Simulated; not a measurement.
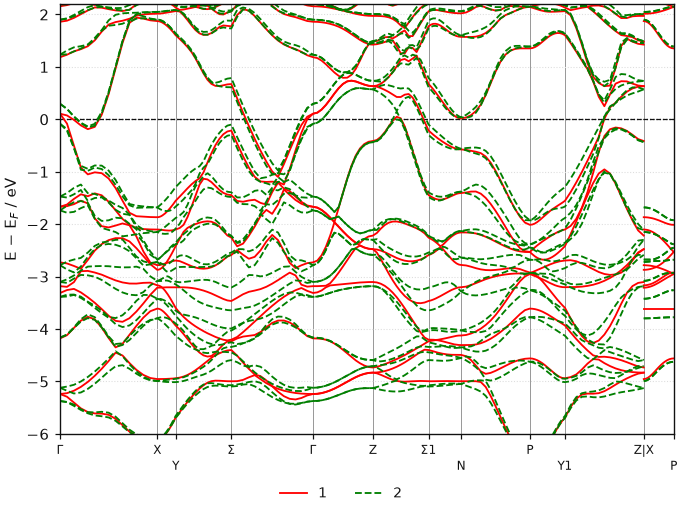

Band structures of LaIrSi3, space group I4mm (No. 107), 5 atoms in the primitive cell (a = 4.278 Å, c = 9.830 Å (tetragonal axes)), by two methods on the same cell. Each is counted from its own Fermi level.

### Which curve is which? The methods: PBEsol, PBEsol+SOC.

1 is PBEsol; 2 is PBEsol+SOC. PBEsol gives a metal and PBEsol+SOC gives a metal. Spin-orbit coupling splits levels that are degenerate without it.

Settings. PBEsol: built-in PAW, no spin polarisation, no spin-orbit coupling, 9×9×9 k mesh, 420 eV cutoff, Fermi-Dirac smearing of 0.05 eV. PBEsol+SOC: built-in PAW, spin-orbit coupling, no magnetisation, 7×7×7 k mesh, 420 eV cutoff, Fermi-Dirac smearing of 0.05 eV.

In reduced coordinates of the cell that was run, X is (0, 0, 0.5), Y is (−0.095, 0.095, 0.5), Σ is (−0.297, 0.297, 0.297), Z is (0.5, 0.5, −0.5), Σ1 is (0.297, 0.703, −0.297), N is (0, 0.5, 0), P is (0.25, 0.25, 0.25) and Y1 is (0.5, 0.5, −0.095). Bands are joined in order of energy. The PAW data sets were made with another functional.

Wall-clock times with 5 atoms in the input: PBEsol band structure, 10 s; PBEsol band structure with spin-orbit coupling, 61 s. They ran on 2 threads of Intel Xeon 6975P-C (Granite Rapids). Each time covers all that its run computed. The hosts were shared with other jobs. The program was a development build.
